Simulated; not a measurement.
# Ti: geometry relaxation (part 2 of 3)

Continued. System: Ti (slab, 16 atoms in the cell). Method: DFT PBE+D3(BJ), scalar-relativistic, plane waves, PAW, no spin polarisation; cutoff 420 eV, 4×4×1 k-mesh, Gaussian smearing of 0.1 eV. The structure derives from an entry of the Crystallography Open Database. The input holds or restrains some coordinates. It belongs to a series of runs on one base structure; here: clean slab, lower planes held.

Geometry of the input (Å; fractional positions):
```
5.7729  0.0000  0.0000
-2.8865  4.9995  0.0000
0.0000  0.0000  22.8611
Ti 0.3333  0.1667  0.3499
Ti 0.3333  0.6667  0.3499
Ti 0.8333  0.1667  0.3499
Ti 0.8333  0.6667  0.3499
Ti 0.1667  0.3333  0.4500
Ti 0.1667  0.8333  0.4500
Ti 0.6667  0.3333  0.4500
Ti 0.6667  0.8333  0.4500
Ti 0.3333  0.1667  0.5500
Ti 0.3333  0.6667  0.5500
Ti 0.8333  0.1667  0.5500
Ti 0.8333  0.6667  0.5500
Ti 0.1667  0.3333  0.6501
Ti 0.1667  0.8333  0.6501
Ti 0.6667  0.3333  0.6501
Ti 0.6667  0.8333  0.6501
```

### Output, continued
```
  k-point 0: bands = ["-53.7088", "-53.6629", "-53.6135", "-53.6135", "-53.6135", "-53.5590", "-53.5590", "-53.5590", "-53.4868", "-53.4076", "-53.3928", "-53.3928", "-53.3928", "-53.3446", "-53.3446", "-53.3446", "-30.2275", "-30.2074", "-30.2074", "-30.2074", "-30.1809", "-30.1809", "-30.1809", "-30.1384", "-30.1371", "-30.1371", "-30.1371", "-30.0731", "-30.0731", "-30.0731", "-29.8798", "-29.8798", "-29.8798", "-29.8110", "-29.8110", "-29.8110", "-29.7604", "-29.7600", "-29.7600", "-29.7600", "-29.7281", "-29.7281", "-29.7281", "-29.6363", "-29.6363", "-29.6363", "-29.6262", "-29.6262", "-29.5856", "-29.5856", "-29.5601", "-29.5601", "-29.5601", "-29.5582", "-29.5582", "-29.5582", "-29.4882", "-29.4755", "-29.4755", "-29.4755", "-29.4327", "-29.4327", "-29.3740", "-29.3740", "-2.7182", "-1.7404", "-0.5428", "0.2184", "0.5409", "0.5409", "0.5409", "0.6804", "0.6804", "0.6804", "0.8935", "0.8935", "0.8935", "1.0703", "1.0703", "1.0703", "1.6217", "1.6217", "1.6217", "1.9822", "1.9822", "1.9822", "2.3724", "2.3724", "2.3724", "2.8546", "3.0916", "3.2209", "3.2209", "3.2209", "3.6005", "3.6380", "3.6943", "3.6943", "3.6943", "3.8352", "3.8352", "3.9000", "3.9000", "3.9000", "3.9038", "3.9038", "4.0064", "4.0064", "4.1629", "4.2593", "4.2593", "4.2593", "4.2871", "4.2871", "4.4505", "4.4505"]
  k-point 1: bands = ["-53.6950", "-53.6479", "-53.6275", "-53.6135", "-53.6135", "-53.5744", "-53.5590", "-53.5590", "-53.4736", "-53.4074", "-53.3979", "-53.3929", "-53.3929", "-53.3531", "-53.3445", "-53.3445", "-30.1983", "-30.1646", "-30.1646", "-30.1411", "-30.1407", "-30.1407", "-30.1245", "-30.1185", "-30.1057", "-30.1057", "-30.0911", "-30.0553", "-30.0553", "-30.0549", "-29.8761", "-29.8761", "-29.8654", "-29.8172", "-29.8172", "-29.7974", "-29.7974", "-29.7914", "-29.7892", "-29.7666", "-29.7666", "-29.7406", "-29.7077", "-29.7046", "-29.6580", "-29.6460", "-29.6376", "-29.6376", "-29.6283", "-29.6069", "-29.6049", "-29.6049", "-29.5420", "-29.5372", "-29.5372", "-29.5327", "-29.5230", "-29.5137", "-29.5137", "-29.4688", "-29.4603", "-29.4520", "-29.4445", "-29.3884", "-2.2767", "-1.3184", "-0.1396", "0.1289", "0.5091", "0.6001", "0.7176", "0.7176", "0.8981", "0.8981", "0.9312", "1.1061", "1.1061", "1.3200", "1.4161", "1.4161", "1.7872", "1.7872", "1.7896", "2.1216", "2.1528", "2.1528", "2.3425", "2.3933", "2.3933", "2.7042", "2.9758", "3.1520", "3.1520", "3.1949", "3.2258", "3.3429", "3.3429", "3.3815", "3.4279", "3.5690", "3.6292", "3.6638", "3.6638", "3.8350", "3.8350", "3.8937", "3.9162", "4.0153", "4.0339", "4.0610", "4.0610", "4.0802", "4.1251", "4.1678", "4.1701", "4.1701"]
  k-point 2: bands = ["-53.6614", "-53.6614", "-53.6135", "-53.6135", "-53.6114", "-53.6114", "-53.5591", "-53.5591", "-53.4411", "-53.4411", "-53.3929", "-53.3929", "-53.3749", "-53.3749", "-53.3445", "-53.3445", "-30.1299", "-30.1299", "-30.1069", "-30.1069", "-30.1007", "-30.1007", "-30.0973", "-30.0973", "-30.0459", "-30.0459", "-30.0395", "-30.0395", "-29.9378", "-29.9378", "-29.9233", "-29.9233", "-29.9001", "-29.9001", "-29.8700", "-29.8700", "-29.7974", "-29.7974", "-29.7601", "-29.7601", "-29.7445", "-29.7445", "-29.6992", "-29.6992", "-29.6935", "-29.6935", "-29.6792", "-29.6792", "-29.6577", "-29.6577", "-29.6145", "-29.6145", "-29.5755", "-29.5755", "-29.5571", "-29.5571", "-29.5302", "-29.5302", "-29.4975", "-29.4975", "-29.4927", "-29.4927", "-29.4240", "-29.4240", "-1.1212", "-1.1212", "-0.2889", "-0.2889", "0.7303", "0.7303", "0.9791", "0.9791", "1.1673", "1.1673", "1.3525", "1.3525", "1.3744", "1.3744", "1.9144", "1.9144", "2.0783", "2.0783", "2.1901", "2.1901", "2.2812", "2.2812", "2.4858", "2.4858", "2.4979", "2.4979", "2.5911", "2.5911", "2.8016", "2.8016", "2.8481", "2.8481", "2.9897", "2.9897", "3.1543", "3.1543", "3.3233", "3.3233", "3.3404", "3.3404", "3.5181", "3.5181", "3.7573", "3.7573", "3.8327", "3.8327", "3.8921", "3.8921", "3.9771", "3.9771", "4.2637", "4.2637"]
  k-point 3: bands = ["-53.6712", "-53.6375", "-53.6375", "-53.6221", "-53.6036", "-53.5853", "-53.5853", "-53.5482", "-53.4507", "-53.4175", "-53.4175", "-53.3824", "-53.3816", "-53.3593", "-53.3593", "-53.3387", "-30.1486", "-30.1051", "-30.1047", "-30.1007", "-30.1007", "-30.0916", "-30.0916", "-30.0883", "-30.0645", "-30.0326", "-30.0254", "-30.0254", "-29.9993", "-29.9993", "-29.9497", "-29.9327", "-29.8794", "-29.8499", "-29.8499", "-29.8324", "-29.8206", "-29.7723", "-29.7643", "-29.7643", "-29.7401", "-29.7401", "-29.7397", "-29.7186", "-29.7064", "-29.7064", "-29.6878", "-29.6681", "-29.6534", "-29.6217", "-29.6209", "-29.6209", "-29.5717", "-29.5516", "-29.5516", "-29.5454", "-29.5441", "-29.5066", "-29.5066", "-29.4897", "-29.4807", "-29.4807", "-29.4761", "-29.4272", "-1.4672", "-0.5717", "-0.1760", "-0.1760", "0.4459", "0.4459", "0.5455", "1.1738", "1.1738", "1.2363", "1.3320", "1.4161", "1.6846", "1.7285", "1.7285", "1.8087", "1.9219", "2.0671", "2.0671", "2.2692", "2.2692", "2.3720", "2.3763", "2.3763", "2.3837", "2.4557", "2.5819", "2.7514", "2.7658", "2.7658", "2.9128", "2.9128", "2.9794", "3.0344", "3.0444", "3.1166", "3.3855", "3.3932", "3.3948", "3.3948", "3.4871", "3.5504", "3.6144", "3.6867", "3.6867", "3.7474", "3.9483", "3.9483", "4.0775", "4.2070", "4.2070", "4.4103"]
--- Relaxed structure (4 steps of the walk, 4 accepted, 0 SCFs on fresh bases) ---
  F+E_penalty+E_count = -39994.77037900 eV   max|allowed force component| = 4.266e-3 eV/Å
  atoms:
    - { symbol: Ti, position: [0.3333333333333333, 0.16666666666666663, 0.3499390574] }
    - { symbol: Ti, position: [0.3333333333333334, 0.6666666666666666, 0.3499390574] }
    - { symbol: Ti, position: [0.8333333333333333, 0.16666666666666663, 0.3499390574] }
    - { symbol: Ti, position: [0.8333333333333333, 0.6666666666666666, 0.3499390574] }
    - { symbol: Ti, position: [0.16666666666666669, 0.33333333333333337, 0.4499796858] }
    - { symbol: Ti, position: [0.16666666666666674, 0.8333333333333334, 0.4499796858] }
    - { symbol: Ti, position: [0.6666666666666665, 0.3333333333333333, 0.4499796858] }
    - { symbol: Ti, position: [0.6666666666666666, 0.8333333333333334, 0.4499796858] }
    - { symbol: Ti, position: [0.3333333333333333, 0.16666666666666663, 0.5537528897114224] }
    - { symbol: Ti, position: [0.3333333333333334, 0.6666666666666666, 0.5537528897114224] }
    - { symbol: Ti, position: [0.8333333333333333, 0.16666666666666663, 0.5537528897114224] }
    - { symbol: Ti, position: [0.8333333333333333, 0.6666666666666666, 0.5537528897114224] }
    - { symbol: Ti, position: [0.16666666666666669, 0.33333333333333337, 0.6488864378564525] }
    - { symbol: Ti, position: [0.16666666666666674, 0.8333333333333334, 0.6488864378564525] }
    - { symbol: Ti, position: [0.6666666666666665, 0.3333333333333333, 0.6488864378564525] }
    - { symbol: Ti, position: [0.6666666666666666, 0.8333333333333334, 0.6488864378564525] }
```

### Trajectory as extended XYZ (Å, eV, eV/Å), 4 frames, from step=1 to step=4
```
16
Lattice="5.7729 0.0000 0.0000 -2.8865 4.9995 0.0000 0.0000 0.0000 22.8611" Properties=species:S:1:pos:R:3:forces:R:3 step=1 energy=-39994.62798
Ti    1.4432    0.8333    8.0000    0.0000   0.0000   0.4163
Ti    0.0000    3.3330    8.0000    0.0000   0.0000   0.4163
Ti    4.3297    0.8333    8.0000    0.0000   0.0000   0.4163
Ti    2.8865    3.3330    8.0000    0.0000   0.0000   0.4163
Ti    0.0000    1.6665   10.2870    0.0000   0.0000  -0.6595
Ti   -1.4432    4.1663   10.2870    0.0000   0.0000  -0.6595
Ti    2.8865    1.6665   10.2870    0.0000   0.0000  -0.6595
Ti    1.4432    4.1663   10.2870    0.0000   0.0000  -0.6595
Ti    1.4432    0.8333   12.5741    0.0000   0.0000   0.6596
Ti    0.0000    3.3330   12.5741    0.0000   0.0000   0.6596
Ti    4.3297    0.8333   12.5741    0.0000   0.0000   0.6596
Ti    2.8865    3.3330   12.5741    0.0000   0.0000   0.6596
Ti    0.0000    1.6665   14.8611    0.0000   0.0000  -0.4163
Ti   -1.4432    4.1663   14.8611    0.0000   0.0000  -0.4163
Ti    2.8865    1.6665   14.8611    0.0000   0.0000  -0.4163
Ti    1.4432    4.1663   14.8611    0.0000   0.0000  -0.4163
16
Lattice="5.7729 0.0000 0.0000 -2.8865 4.9995 0.0000 0.0000 0.0000 22.8611" Properties=species:S:1:pos:R:3:forces:R:3 step=2 energy=-39994.71265
Ti    1.4432    0.8333    8.0000    0.0000   0.0000   0.5183
Ti    0.0000    3.3330    8.0000    0.0000   0.0000   0.5183
Ti    4.3297    0.8333    8.0000    0.0000   0.0000   0.5183
Ti    2.8865    3.3330    8.0000    0.0000   0.0000   0.5183
Ti    0.0000    1.6665   10.2870    0.0000   0.0000  -0.4854
Ti   -1.4432    4.1663   10.2870    0.0000   0.0000  -0.4854
Ti    2.8865    1.6665   10.2870    0.0000   0.0000  -0.4854
Ti    1.4432    4.1663   10.2870    0.0000   0.0000  -0.4854
Ti    1.4432    0.8333   12.6827    0.0000   0.0000  -0.4339
Ti    0.0000    3.3330   12.6827    0.0000   0.0000  -0.4339
Ti    4.3297    0.8333   12.6827    0.0000   0.0000  -0.4339
Ti    2.8865    3.3330   12.6827    0.0000   0.0000  -0.4339
Ti    0.0000    1.6665   14.7848    0.0000   0.0000   0.4012
Ti   -1.4432    4.1663   14.7848    0.0000   0.0000   0.4012
Ti    2.8865    1.6665   14.7848    0.0000   0.0000   0.4012
Ti    1.4432    4.1663   14.7848    0.0000   0.0000   0.4012
16
Lattice="5.7729 0.0000 0.0000 -2.8865 4.9995 0.0000 0.0000 0.0000 22.8611" Properties=species:S:1:pos:R:3:forces:R:3 step=3 energy=-39994.76991
Ti    1.4432    0.8333    8.0000    0.0000   0.0000   0.4915
Ti    0.0000    3.3330    8.0000    0.0000   0.0000   0.4915
Ti    4.3297    0.8333    8.0000    0.0000   0.0000   0.4915
Ti    2.8865    3.3330    8.0000    0.0000   0.0000   0.4915
Ti    0.0000    1.6665   10.2870    0.0000   0.0000  -0.4782
Ti   -1.4432    4.1663   10.2870    0.0000   0.0000  -0.4782
Ti    2.8865    1.6665   10.2870    0.0000   0.0000  -0.4782
Ti    1.4432    4.1663   10.2870    0.0000   0.0000  -0.4782
Ti    1.4432    0.8333   12.6663    0.0000   0.0000  -0.0416
Ti    0.0000    3.3330   12.6663    0.0000   0.0000  -0.0416
Ti    4.3297    0.8333   12.6663    0.0000   0.0000  -0.0416
Ti    2.8865    3.3330   12.6663    0.0000   0.0000  -0.0416
Ti    0.0000    1.6665   14.8352    0.0000   0.0000   0.0282
Ti   -1.4432    4.1663   14.8352    0.0000   0.0000   0.0282
Ti    2.8865    1.6665   14.8352    0.0000   0.0000   0.0282
Ti    1.4432    4.1663   14.8352    0.0000   0.0000   0.0282
16
Lattice="5.7729 0.0000 0.0000 -2.8865 4.9995 0.0000 0.0000 0.0000 22.8611" Properties=species:S:1:pos:R:3:forces:R:3 step=4 energy=-39994.77038
Ti    1.4432    0.8333    8.0000    0.0000   0.0000   0.4863
Ti    0.0000    3.3330    8.0000    0.0000   0.0000   0.4863
Ti    4.3297    0.8333    8.0000    0.0000   0.0000   0.4863
Ti    2.8865    3.3330    8.0000    0.0000   0.0000   0.4863
Ti    0.0000    1.6665   10.2870    0.0000   0.0000  -0.4915
Ti   -1.4432    4.1663   10.2870    0.0000   0.0000  -0.4915
Ti    2.8865    1.6665   10.2870    0.0000   0.0000  -0.4915
Ti    1.4432    4.1663   10.2870    0.0000   0.0000  -0.4915
Ti    1.4432    0.8333   12.6594    0.0000   0.0000   0.0043
Ti    0.0000    3.3330   12.6594    0.0000   0.0000   0.0043
Ti    4.3297    0.8333   12.6594    0.0000   0.0000   0.0043
Ti    2.8865    3.3330   12.6594    0.0000   0.0000   0.0043
Ti    0.0000    1.6665   14.8343    0.0000   0.0000   0.0009
Ti   -1.4432    4.1663   14.8343    0.0000   0.0000   0.0009
Ti    2.8865    1.6665   14.8343    0.0000   0.0000   0.0009
Ti    1.4432    4.1663   14.8343    0.0000   0.0000   0.0009
```

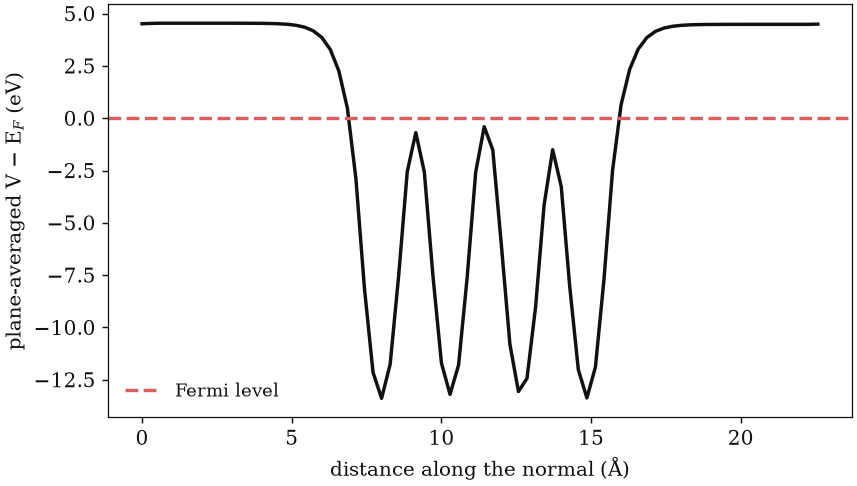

**Figure 1.** Plane average of the electrostatic potential energy of an electron across the cell, from the Fermi level. The vacuum level lies 4.49 eV above the Fermi level on the upper side and 4.54 eV on the lower.

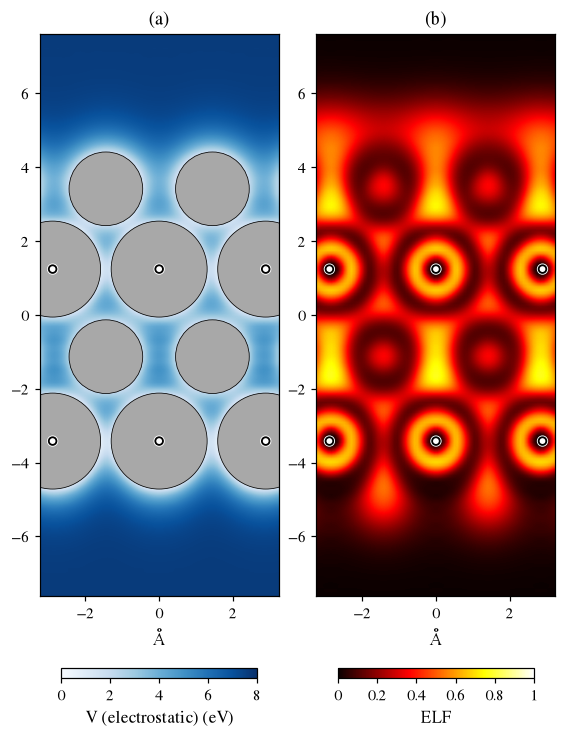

**Figure 2.** (a) electrostatic potential energy of an electron; (b) electron localisation function on the (100) plane of the calculation cell, a cut from vacuum to vacuum. Circles mark the nuclei in the plane (Ti). Grey discs, where drawn, cover atomic cores. Ti–Ti (2.89 Å): the ELF is about 0.25 at the midpoint (no localised pair between them). The strong features right at Ti lie inside the PAW spheres (semicore, d or f shells) and say nothing about bonding. The fields are those of the smooth PAW valence density.

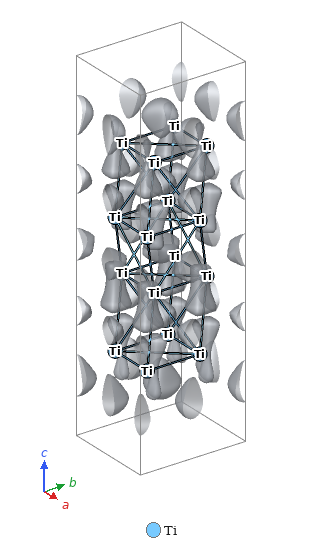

**Figure 3.** Isosurface of the ELF at 0.55 (grey), seen slightly off an axis. Core shells and regions of very low density are left out. Sticks mark near contacts. Along the contacts the grid gives the following. Ti–Ti (2.74 Å): the ELF is about 0.20 at the midpoint; no localised pair between them. Ti–Ti (2.83 Å): the ELF is about 0.25 at the midpoint (no localised pair between them).

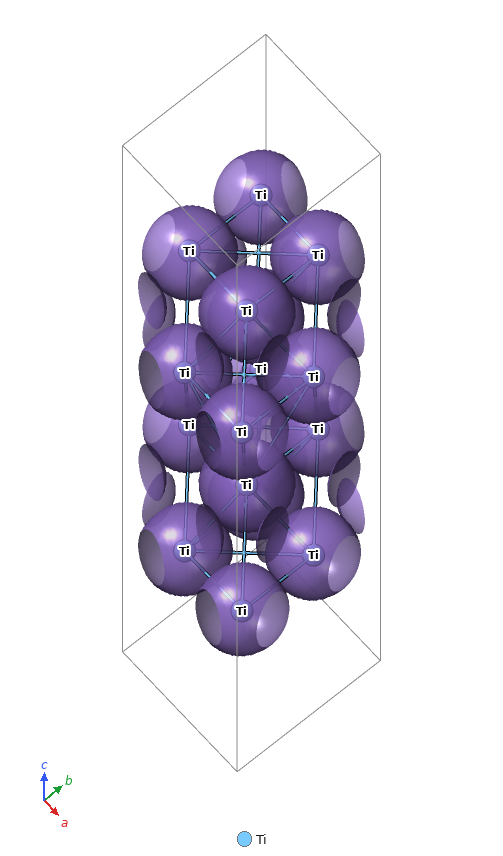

**Figure 4.** Isosurface of the valence electron density at 0.3 e/Å³ (purple), seen at an oblique angle. Sticks mark near contacts. At this value the density breaks into separate islands; it holds about 80 % of the electrons treated as valence (semicore included). It is pinched off along the Ti–Ti (2.74 Å), Ti–Ti (2.83 Å) and Ti–Ti (2.89 Å) contacts. On the grid the lowest density along these lines, outside the cores, is 0.23 e/Å³ (Ti–Ti, 2.74 Å), 0.21 e/Å³ (Ti–Ti, 2.83 Å) and 0.2 e/Å³ (Ti–Ti, 2.89 Å).

This output came from the following input.

Timing: a run of the PBE+D3(BJ) relaxation behind this (16 atoms in its input) needed 33 s of wall time on 4 threads of Intel Xeon Platinum 8375C (Ice Lake), with a peak memory of 1.5 GiB. Command: `dft run input.yaml --threads 4 --pin off --max-ram 10240MiB --backend cpu --events-out ev --progress --plain --runs-dir out`. The host was shared, so the time is rough. The program was a development build.
